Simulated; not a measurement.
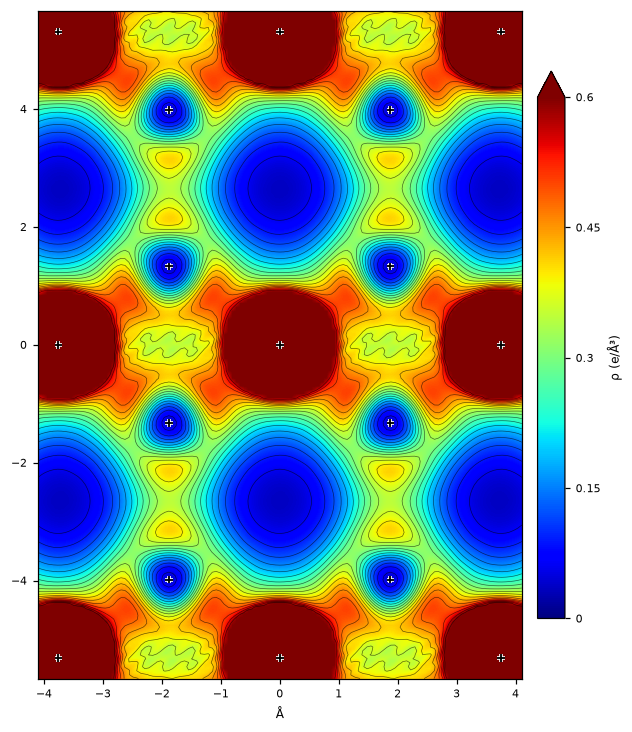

The valence charge density (pseudo) on a plane through atoms (crosses mark nuclei in the plane).

Method: DFT PBEsol, scalar-relativistic, plane waves, PAW.

Candidates:
A. Co$_{7}$CuSi$_{16}$ (cell with a defect), a = 7.51 Å, b = 7.51 Å, c = 7.51 Å, α = 60.00°, β = 60.00°, γ = 60.00°. Computed without spin polarisation.
B. CoSi$_{2}$, a = 7.51 Å, b = 7.51 Å, c = 7.51 Å, α = 60.00°, β = 60.00°, γ = 60.00°. Space group Fm-3m; computed without spin polarisation.

> Which system is this?

Candidate B: CoSi$_{2}$ on the (011̄) plane of the calculation cell, which holds Co and Si. Co–Si (2.30 Å): the density is about 0.51 e/Å³ at the midpoint.

Of two timed runs behind this, the shorter took 6.6 s of wall time and the longer 24 s, on 4 threads of Intel Xeon Platinum 8259CL (Skylake/Cascade Lake). Shared hosts; development build.
